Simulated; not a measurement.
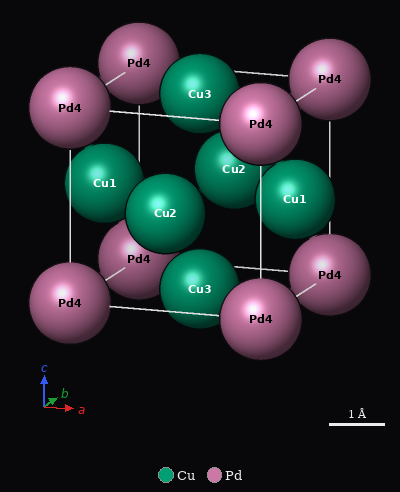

**Figure 1.** The input geometry (spheres-only view of the cell of the calculation, seen slightly off an axis; atoms are numbered from 1 in the order of the input). An atom can appear more than once, as a periodic image.

Geometry relaxation, with input and output: Cu3Pd (part 1 of 2)

Cu3Pd (P4/mmm, 4 atoms in the cell), computed with DFT PBEsol, scalar-relativistic, plane waves, PAW, no spin polarisation.

The structure derives from an entry of the Crystallography Open Database. Figures and captions count atoms from 1; the log counts them from 0 in places.

What the program printed
```
Engine: dft, aarch64-unknown-linux-gnu
Pseudopotentials: kind: paw
Pseudopotential: Cu, paw, valence charge 19, recommended cutoff 420 eV (normal), Cu.paw
Pseudopotential: Pd, paw, valence charge 18, recommended cutoff 420 eV (normal), Pd.paw
Functional definition: PBEsol
  exchange = pbesol_x
  correlation = pbesol_c
Crystal: 4 atoms, lattice volume = 50.011 Å³
Basis set: ecut = 420 eV, 981 PW (Γ), exchange–correlation on 50×50×50 points (8 copies of the dense FFT grid, shifted against one another)
Bands: 45, of which v1, the nominal top of the filled ones, is band 38 counted from 1 (37 counted from 0)
Symmetry: 16 space group operations
Space group: P4/mmm (ITA 123), of the structure as read, at distance tolerance 3.7e-5 Å
k-points: 196 of 1728
Non-local potential: Cu, projectors of the file, l = 0: 3, l = 1: 2, l = 2: 3, l = 3: 1
Non-local potential: Pd, projectors of the file, l = 0: 2, l = 1: 2, l = 2: 2, l = 3: 1
PAW form: soft (Blöchl's): semilocal exchange-correlation on the pseudo side does not see the compensation charge
PAW frozen core: Cu, regenerated for the run's functional, and the local potential with it (the file was generated under x = pbe(κ = 0.804, μ = 0.2195149727645171), c = pbe(β = 0.06672455060314922))
PAW frozen core: Pd, regenerated for the run's functional, and the local potential with it (the file was generated under x = pbe(κ = 0.804, μ = 0.2195149727645171), c = pbe(β = 0.06672455060314922))
PAW one-centre angular grid: Cu, 590 points (default); XC on 64 Gauss nodes
PAW one-centre angular grid: Pd, 590 points (default); XC on 64 Gauss nodes
Initial density: superposition of atomic densities (neutral atoms: chi_scale 0, normalization atom), corrected by the library's trained network
Initial wavefunctions: pseudopotential atomic-orbital guess
Functional: x = pbesol(κ = 0.804, μ = 0.12345679012345678), c = pbesol(β = 0.046)
SCF iter   1: F=—  HF=-26673.356688 eV  |F-HF|=—  |Δ(HF+E_count)|=         —  Δρ=1.87e-2  dr2=9.58e-2  ethr=1.77e-3  ⟨swp⟩=5.8  Hψ=32842  notcnv=0  defer=99
preconditioner: auto → Kerker (q_TF=auto, 2.919 Å⁻¹)  [metal: Δε(μ)=0.003 eV  Ē_g=9.686 eV  σ=0.100 eV  W_gap=0.01  n_scr=18 (ndim 8)  ℏωp=34.4 eV  f_vac=0.000  D(μ)=1.32/eV (n_scr^D=6)]
SCF iter   2: F=—  HF=-26673.335778 eV  |F-HF|=—  |Δ(HF+E_count)|=   2.09e-2  Δρ=2.97e-3  dr2=3.48e-3  ethr=1.28e-4  ⟨swp⟩=2.0  Hψ=15287  notcnv=0  defer=384
SCF iter   3: F=—  HF=-26673.334530 eV  |F-HF|=—  |Δ(HF+E_count)|=   1.25e-3  Δρ=2.19e-3  dr2=1.71e-3  ethr=4.65e-6  ⟨swp⟩=2.5  Hψ=14304  notcnv=0  defer=384
SCF iter   4: F=—  HF=-26673.333984 eV  |F-HF|=—  |Δ(HF+E_count)|=   5.46e-4  Δρ=2.79e-4  dr2=3.58e-5  ethr=2.28e-6  ⟨swp⟩=2.2  Hψ=10651  notcnv=0  defer=384
SCF iter   5: F=—  HF=-26673.334045 eV  |F-HF|=—  |Δ(HF+E_count)|=   6.14e-5  Δρ=1.20e-4  dr2=4.53e-6  ethr=4.77e-8  ⟨swp⟩=2.1  Hψ=12728  notcnv=0  defer=384
SCF iter   6: F=—  HF=-26673.334047 eV  |F-HF|=—  |Δ(HF+E_count)|=   2.05e-6  Δρ=3.27e-5  dr2=4.40e-7  ethr=6.04e-9  ⟨swp⟩=2.6  Hψ=15259  notcnv=0  defer=384
SCF iter   7: F=-26673.334047 eV  HF=-26673.334047 eV  |F-HF|=9.56e-8  |Δ(HF+E_count)|=   4.88e-8  Δρ=1.59e-5  dr2=9.80e-8  ethr=1.33e-10  ⟨swp⟩=11.4  Hψ=59685  notcnv=0
SCF 1 converged in 7 iterations: F = -26673.334047 eV  dr2 = 9.80e-8
  greatest PAW one-centre occupation: 1.000 electrons in one spin orbital (limit 2), on the Cu atom at site 1 (counted from 0), in its partial waves of l = 0
relax step   1: F+E_penalty+E_count = -26673.33404739 eV  Δ(F+E_penalty+E_count) = +0.000e0 eV  max|allowed force component| = 5.743e-28 eV/Å  Δτ_max = 0.0000 Å  P = -4.136 GPa  Ω = 50.011 Å³  (7 SCF iters, dr2 threshold 1.00e-7 eV, accepted)
Crystal: 4 atoms, lattice volume = 49.080 Å³
Basis set: ecut = 420 eV, 949 PW (Γ), exchange–correlation on 50×50×50 points (8 copies of the dense FFT grid, shifted against one another)
Initial density: handed on by an earlier stage of this run
Initial wavefunctions: those handed on with the density
iter 1 solved again at ethr=1.41e-5 eV; its pass at ethr=3.10e-3 eV (dr2=1.05e-2 eV) is discarded
SCF iter   1: F=—  HF=-26673.352585 eV  |F-HF|=—  |Δ(HF+E_count)|=         —  Δρ=5.21e-3  dr2=1.05e-2  ethr=1.41e-5  ⟨swp⟩=2.0  Hψ=38824  notcnv=0
preconditioner: auto → Kerker (q_TF=auto, 2.928 Å⁻¹)  [metal: Δε(μ)=0.011 eV  Ē_g=9.897 eV  σ=0.100 eV  W_gap=0.06  n_scr=18 (ndim 8)  ℏωp=34.8 eV  f_vac=0.000  D(μ)=1.27/eV (n_scr^D=6)]
SCF iter   2: F=—  HF=-26673.350662 eV  |F-HF|=—  |Δ(HF+E_count)|=   1.92e-3  Δρ=1.72e-3  dr2=1.95e-3  ethr=1.40e-5  ⟨swp⟩=2.5  Hψ=12670  notcnv=0
SCF iter   3: F=—  HF=-26673.350202 eV  |F-HF|=—  |Δ(HF+E_count)|=   4.60e-4  Δρ=8.92e-4  dr2=3.96e-4  ethr=2.59e-6  ⟨swp⟩=1.0  Hψ=8889  notcnv=0
SCF iter   4: F=—  HF=-26673.350146 eV  |F-HF|=—  |Δ(HF+E_count)|=   5.55e-5  Δρ=3.02e-4  dr2=5.30e-5  ethr=5.28e-7  ⟨swp⟩=2.0  Hψ=10902  notcnv=0
SCF iter   5: F=—  HF=-26673.350141 eV  |F-HF|=—  |Δ(HF+E_count)|=   5.26e-6  Δρ=1.23e-4  dr2=9.13e-6  ethr=7.07e-8  ⟨swp⟩=2.6  Hψ=12877  notcnv=0
SCF iter   6: F=—  HF=-26673.350140 eV  |F-HF|=—  |Δ(HF+E_count)|=   9.23e-7  Δρ=2.68e-5  dr2=8.39e-7  ethr=1.22e-8  ⟨swp⟩=2.7  Hψ=13812  notcnv=0
SCF iter   7: F=-26673.350140 eV  HF=-26673.350140 eV  |F-HF|=7.89e-8  |Δ(HF+E_count)|=   4.74e-8  Δρ=1.31e-5  dr2=9.03e-8  ethr=5.33e-10  ⟨swp⟩=8.8  Hψ=60584  notcnv=0
SCF 2 converged in 7 iterations: F = -26673.350140 eV  dr2 = 9.03e-8
relax step   2: F+E_penalty+E_count = -26673.35014007 eV  Δ(F+E_penalty+E_count) = -1.609e-2 eV  max|allowed force component| = 1.104e-29 eV/Å  Δτ_max = 0.0000 Å  P = -1.070 GPa  Ω = 49.080 Å³  energy of the carried Pulay correction = +5.436e-4 eV  (7 SCF iters, dr2 threshold 4.00e-7 eV, accepted)
Crystal: 4 atoms, lattice volume = 48.754 Å³
iter 1 solved again at ethr=1.84e-6 eV; its pass at ethr=3.10e-3 eV (dr2=1.38e-3 eV) is discarded
SCF iter   1: F=—  HF=-26673.351871 eV  |F-HF|=—  |Δ(HF+E_count)|=         —  Δρ=1.87e-3  dr2=1.33e-3  ethr=1.84e-6  ⟨swp⟩=2.1  Hψ=36751  notcnv=0
preconditioner: auto → Kerker (q_TF=auto, 2.931 Å⁻¹)  [metal: Δε(μ)=0.014 eV  Ē_g=9.967 eV  σ=0.100 eV  W_gap=0.08  n_scr=18 (ndim 8)  ℏωp=34.9 eV  f_vac=0.000  D(μ)=1.26/eV (n_scr^D=6)]
SCF iter   2: F=—  HF=-26673.351629 eV  |F-HF|=—  |Δ(HF+E_count)|=   2.42e-4  Δρ=6.09e-4  dr2=2.41e-4  ethr=1.77e-6  ⟨swp⟩=2.5  Hψ=12199  notcnv=0
SCF iter   3: F=—  HF=-26673.351584 eV  |F-HF|=—  |Δ(HF+E_count)|=   4.48e-5  Δρ=3.32e-4  dr2=5.46e-5  ethr=3.21e-7  ⟨swp⟩=1.5  Hψ=10069  notcnv=0
SCF iter   4: F=—  HF=-26673.351574 eV  |F-HF|=—  |Δ(HF+E_count)|=   1.01e-5  Δρ=1.11e-4  dr2=7.12e-6  ethr=7.27e-8  ⟨swp⟩=2.0  Hψ=11073  notcnv=0
SCF iter   5: F=—  HF=-26673.351573 eV  |F-HF|=—  |Δ(HF+E_count)|=   8.66e-7  Δρ=3.38e-5  dr2=8.00e-7  ethr=9.49e-9  ⟨swp⟩=2.6  Hψ=12901  notcnv=0
SCF iter   6: F=-26673.351573 eV  HF=-26673.351573 eV  |F-HF|=1.08e-7  |Δ(HF+E_count)|=   2.32e-8  Δρ=1.02e-5  dr2=1.16e-7  ethr=5.33e-10  ⟨swp⟩=8.1  Hψ=56785  notcnv=0
SCF 3 converged in 6 iterations: F = -26673.351573 eV  dr2 = 1.16e-7
  greatest PAW one-centre occupation: 1.000 electrons in one spin orbital (limit 2), on the Cu atom at site 0 (counted from 0), in its partial waves of l = 0
relax step   3: F+E_penalty+E_count = -26673.35157315 eV  Δ(F+E_penalty+E_count) = -1.433e-3 eV  max|allowed force component| = 8.165e-29 eV/Å  Δτ_max = 0.0000 Å  P = +0.092 GPa  Ω = 48.754 Å³  energy of the carried Pulay correction = +7.364e-4 eV  (6 SCF iters, dr2 threshold 4.00e-7 eV, accepted)
Crystal: 4 atoms, lattice volume = 48.762 Å³
iter 1 solved again at ethr=1.87e-8 eV; its pass at ethr=3.10e-3 eV (dr2=1.41e-5 eV) is discarded
SCF iter   1: F=—  HF=-26673.351637 eV  |F-HF|=—  |Δ(HF+E_count)|=         —  Δρ=1.48e-4  dr2=7.33e-6  ethr=1.87e-8  ⟨swp⟩=3.0  Hψ=36986  notcnv=0
preconditioner: auto → Kerker (q_TF=auto, 2.931 Å⁻¹)  [metal: Δε(μ)=0.011 eV  Ē_g=9.975 eV  σ=0.100 eV  W_gap=0.06  n_scr=18 (ndim 8)  ℏωp=34.9 eV  f_vac=0.000  D(μ)=1.26/eV (n_scr^D=6)]
SCF iter   2: F=—  HF=-26673.351652 eV  |F-HF|=—  |Δ(HF+E_count)|=   1.55e-5  Δρ=6.20e-5  dr2=1.24e-6  ethr=9.78e-9  ⟨swp⟩=2.2  Hψ=10956  notcnv=0
SCF iter   3: F=—  HF=-26673.351652 eV  |F-HF|=—  |Δ(HF+E_count)|=   3.34e-7  Δρ=3.45e-5  dr2=5.32e-7  ethr=1.65e-9  ⟨swp⟩=2.3  Hψ=14352  notcnv=0
iter 4 did not close the SCF: its close was put off for the readings that it lacked (scf_convergence_deferred on its scf_iter line)
SCF iter   4: F=-26673.351652 eV  HF=-26673.351652 eV  |F-HF|=1.64e-9  |Δ(HF+E_count)|=   8.52e-8  Δρ=7.26e-6  dr2=1.50e-8  ethr=7.09e-10  ⟨swp⟩=1.9  Hψ=10404  notcnv=0
iter 5 did not close the SCF: its close was put off for the readings that it lacked (scf_convergence_deferred on its scf_iter line)
SCF iter   5: F=-26673.351652 eV  HF=-26673.351652 eV  |F-HF|=1.62e-9  |Δ(HF+E_count)|=   3.76e-9  Δρ=2.57e-6  dr2=2.19e-9  ethr=2.00e-11  ⟨swp⟩=2.0  Hψ=12989  notcnv=0
SCF iter   6: F=-26673.351652 eV  HF=-26673.351652 eV  |F-HF|=3.24e-10  |Δ(HF+E_count)|=  9.82e-11  Δρ=9.06e-7  dr2=2.69e-10  ethr=2.93e-12  ⟨swp⟩=5.0  Hψ=46663  notcnv=0
SCF 4 converged in 6 iterations: F = -26673.351652 eV  dr2 = 2.69e-10
relax step   4: F+E_penalty+E_count = -26673.35165171 eV  Δ(F+E_penalty+E_count) = -7.856e-5 eV  max|allowed force component| = 1.302e-29 eV/Å  Δτ_max = 0.0000 Å  P = +0.064 GPa  Ω = 48.762 Å³  energy of the carried Pulay correction = +7.318e-4 eV  (6 SCF iters, dr2 threshold 2.10e-7 eV, accepted)
Crystal: 4 atoms, lattice volume = 48.779 Å³
iter 1 solved again at ethr=7.17e-8 eV; its pass at ethr=3.10e-3 eV (dr2=5.38e-5 eV) is discarded
SCF iter   1: F=—  HF=-26673.351701 eV  |F-HF|=—  |Δ(HF+E_count)|=         —  Δρ=2.91e-4  dr2=2.88e-5  ethr=7.17e-8  ⟨swp⟩=3.0  Hψ=37536  notcnv=0
preconditioner: auto → Kerker (q_TF=auto, 2.931 Å⁻¹)  [metal: Δε(μ)=0.017 eV  Ē_g=9.964 eV  σ=0.100 eV  W_gap=0.09  n_scr=18 (ndim 8)  ℏωp=34.9 eV  f_vac=0.000  D(μ)=1.26/eV (n_scr^D=6)]
SCF iter   2: F=—  HF=-26673.351713 eV  |F-HF|=—  |Δ(HF+E_count)|=   1.19e-5  Δρ=1.21e-4  dr2=5.00e-6  ethr=3.84e-8  ⟨swp⟩=2.0  Hψ=10464  notcnv=0
SCF iter   3: F=—  HF=-26673.351712 eV  |F-HF|=—  |Δ(HF+E_count)|=   1.42e-6  Δρ=6.97e-5  dr2=2.14e-6  ethr=6.67e-9  ⟨swp⟩=2.3  Hψ=13817  notcnv=0
iter 4 did not close the SCF: its close was put off for the readings that it lacked (scf_convergence_deferred on its scf_iter line)
SCF iter   4: F=-26673.351711 eV  HF=-26673.351711 eV  |F-HF|=1.48e-8  |Δ(HF+E_count)|=   3.34e-7  Δρ=1.45e-5  dr2=6.88e-8  ethr=2.85e-9  ⟨swp⟩=1.9  Hψ=10281  notcnv=0
iter 5 did not close the SCF: its close was put off for the readings that it lacked (scf_convergence_deferred on its scf_iter line)
SCF iter   5: F=-26673.351711 eV  HF=-26673.351711 eV  |F-HF|=8.01e-9  |Δ(HF+E_count)|=   1.37e-8  Δρ=5.49e-6  dr2=9.65e-9  ethr=9.17e-11  ⟨swp⟩=2.0  Hψ=13404  notcnv=0
SCF iter   6: F=-26673.351711 eV  HF=-26673.351711 eV  |F-HF|=2.31e-9  |Δ(HF+E_count)|=  7.57e-10  Δρ=1.80e-6  dr2=1.47e-9  ethr=1.29e-11  ⟨swp⟩=5.1  Hψ=48421  notcnv=0
SCF 5 converged in 6 iterations: F = -26673.351711 eV  dr2 = 1.47e-9
relax step   5: F+E_penalty+E_count = -26673.35171128 eV  Δ(F+E_penalty+E_count) = -5.957e-5 eV  max|allowed force component| = 9.269e-30 eV/Å  Δτ_max = 0.0000 Å  P = +0.000 GPa  Ω = 48.779 Å³  energy of the carried Pulay correction = +7.212e-4 eV  (6 SCF iters, dr2 threshold 9.88e-8 eV, accepted)
Initial wavefunctions: pseudopotential atomic-orbital guess (no wavefunctions were taken with the density)
iter 1 solved again at ethr=1.23e-8 eV; its pass at ethr=3.10e-3 eV (dr2=9.21e-6 eV) is discarded
SCF iter   1: F=—  HF=-26673.350875 eV  |F-HF|=—  |Δ(HF+E_count)|=         —  Δρ=6.49e-5  dr2=2.90e-7  ethr=1.23e-8  ⟨swp⟩=3.7  Hψ=56993  notcnv=0
preconditioner: auto → Kerker (q_TF=auto, 2.931 Å⁻¹)  [metal: Δε(μ)=0.017 eV  Ē_g=9.964 eV  σ=0.100 eV  W_gap=0.10  n_scr=18 (ndim 8)  ℏωp=34.9 eV  f_vac=0.000  D(μ)=1.26/eV (n_scr^D=6)]
SCF iter   2: F=—  HF=-26673.350894 eV  |F-HF|=—  |Δ(HF+E_count)|=   1.98e-5  Δρ=4.53e-5  dr2=4.75e-7  ethr=3.86e-10  ⟨swp⟩=2.0  Hψ=15905  notcnv=0
SCF iter   3: F=—  HF=-26673.350894 eV  |F-HF|=—  |Δ(HF+E_count)|=   1.12e-8  Δρ=1.66e-5  dr2=6.51e-8  ethr=3.86e-10  ⟨swp⟩=1.0  Hψ=8820  notcnv=0
SCF iter   4: F=—  HF=-26673.350894 eV  |F-HF|=—  |Δ(HF+E_count)|=   1.97e-8  Δρ=1.63e-6  dr2=1.44e-9  ethr=8.68e-11  ⟨swp⟩=2.0  Hψ=13007  notcnv=0
SCF iter   5: F=—  HF=-26673.350894 eV  |F-HF|=—  |Δ(HF+E_count)|=   1.99e-9  Δρ=9.69e-7  dr2=1.50e-10  ethr=1.92e-12  ⟨swp⟩=2.0  Hψ=15759  notcnv=0
SCF iter   6: F=-26673.350894 eV  HF=-26673.350894 eV  |F-HF|=3.64e-12  |Δ(HF+E_count)|=    0.00e0  Δρ=2.30e-7  dr2=6.56e-12  ethr=1.00e-12  ⟨swp⟩=5.4  Hψ=39616  notcnv=0
SCF 6 converged in 6 iterations: F = -26673.350894 eV  dr2 = 6.56e-12
relax step   6: F+E_penalty+E_count = -26673.35089438 eV  Δ(F+E_penalty+E_count) = +8.169e-4 eV  max|allowed force component| = 9.664e-30 eV/Å  Δτ_max = 0.0000 Å  P = +0.021 GPa  Ω = 48.779 Å³  stress off target by 2.45e-2 GPa  SCF on the basis re-selected at this cell (its energy is not comparable with the rows above)  (6 SCF iters)
```

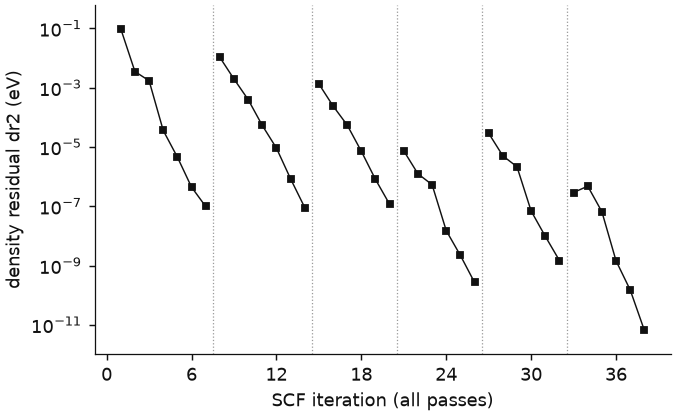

**Figure 2.** Convergence of the self-consistent field: density residual dr2 against the SCF iteration. The dotted lines part the SCF passes of the relaxation: geometry steps, rejected trials and re-solves on a re-selected basis. The 6 passes take 6 to 7 iterations each, 38 in all.

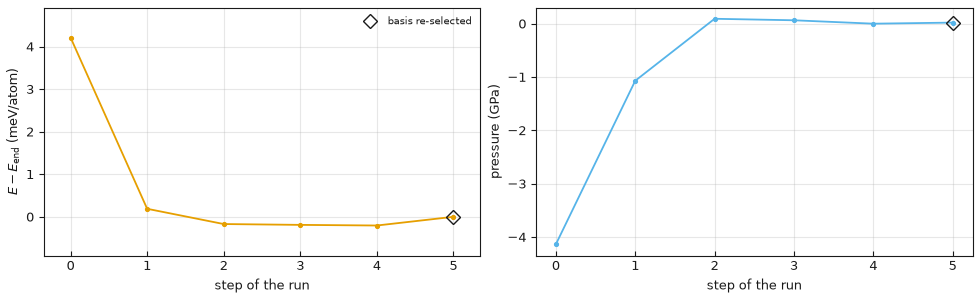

**Figure 3.** Progress of the relaxation, step by step (the first geometry is step 0 here and step 1 in the log).

Timing: a run of the PBEsol cell relaxation behind this (4 atoms in its input) took 2.2 min of wall time on one thread of Arm Neoverse V2, with a peak memory of 0.58 GiB. Launch command: `dft run input.yaml --threads 1 --pin off --max-ram 3072MiB --backend cpu --events-out ev --progress --plain --runs-dir out`. The host was shared, so the time is rough. The program was a development build.
